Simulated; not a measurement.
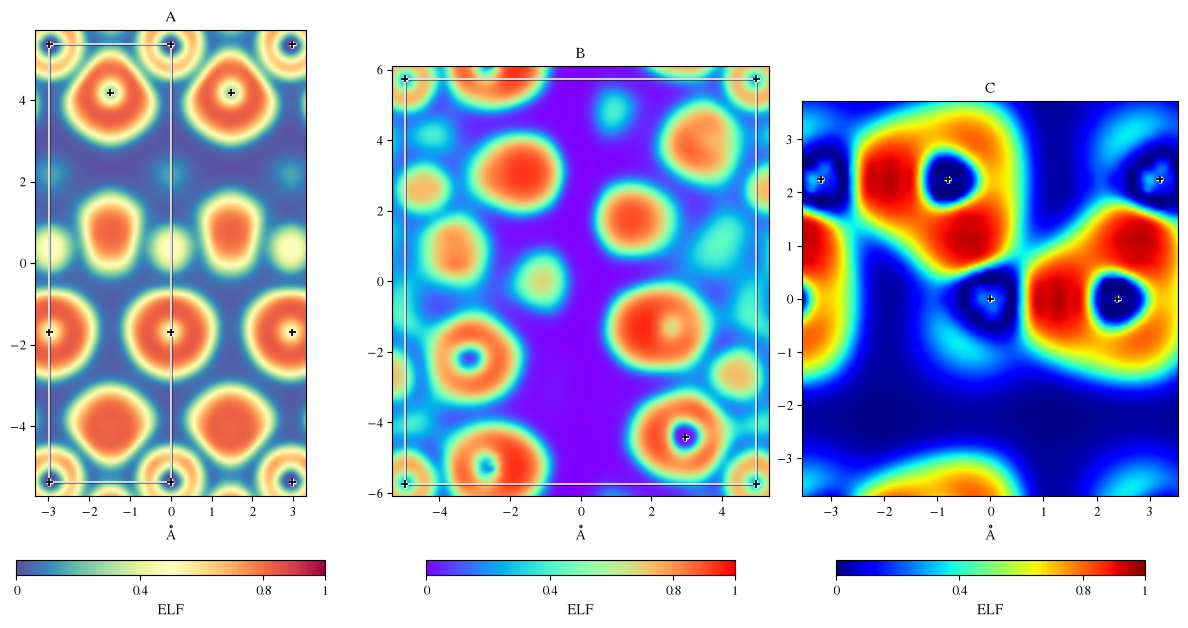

The electron localisation function of 3 systems, each on a plane through atoms (crosses mark nuclei in the plane).

These are results of an electronic-structure code, DFT PBE, scalar-relativistic, plane waves, PAW, not measurements.

System 1: AlP, the (110) plane of the conventional cell. Space group P6₃mc; a structure from a database of computed crystals, not necessarily the ambient phase.

```yaml
crystal:
  lattice:
    - [3.88762, 0.00000, 0.00000]
    - [-1.94381, 3.36678, 0.00000]
    - [0.00000, 0.00000, 6.38084]
  atoms:
    - { symbol: Al, position: [0.33333, 0.66667, 0.00005] }
    - { symbol: Al, position: [0.66667, 0.33333, 0.50005] }
    - { symbol: P, position: [0.33333, 0.66667, 0.37495] }
    - { symbol: P, position: [0.66667, 0.33333, 0.87495] }
```

System 2: MoS2, the (110) plane of the calculation cell. Space group R3m; a structure from a database of computed crystals, not necessarily the ambient phase; computed without spin polarisation.

System 3: TiO2, the (101̄) plane of the conventional cell. Space group Pnma; computed without spin polarisation.

### Match each panel to its system.

Panel A is system 3, TiO2: the plane holds Ti and O. Ti–O (1.90 Å): the ELF peaks at about 0.80 in the valence shell of O, 0.6 Å from its nucleus, and is about 0.25 at the midpoint (no shared electron pair shows on this line). Panel B is system 2, MoS2: the plane holds Mo and S. Mo–S (2.41 Å): the ELF peaks at about 0.85 in the valence shell of S, 0.8 Å from its nucleus, and is about 0.45 at the midpoint. Panel C is system 1, AlP: the plane holds Al and P. Al–P (2.38 Å): the ELF peaks at about 0.95 between the atoms: a shared electron pair.

Wall-clock times: PBE single point (39 atoms), 65 s on 4 threads; PBE cell relaxation (2 runs, 4 to 12 atoms), 10 s to 3.6 min each on 2 threads. They ran on various AMD EPYC and Arm Neoverse processors. Launch command of the longest: `dft run input.yaml --threads 2 --pin off --max-ram 5120MiB --backend cpu --events-out ev --progress --plain --runs-dir out`. Each time covers all that its run computed. The hosts were shared, so the times are rough. The program was a development build.
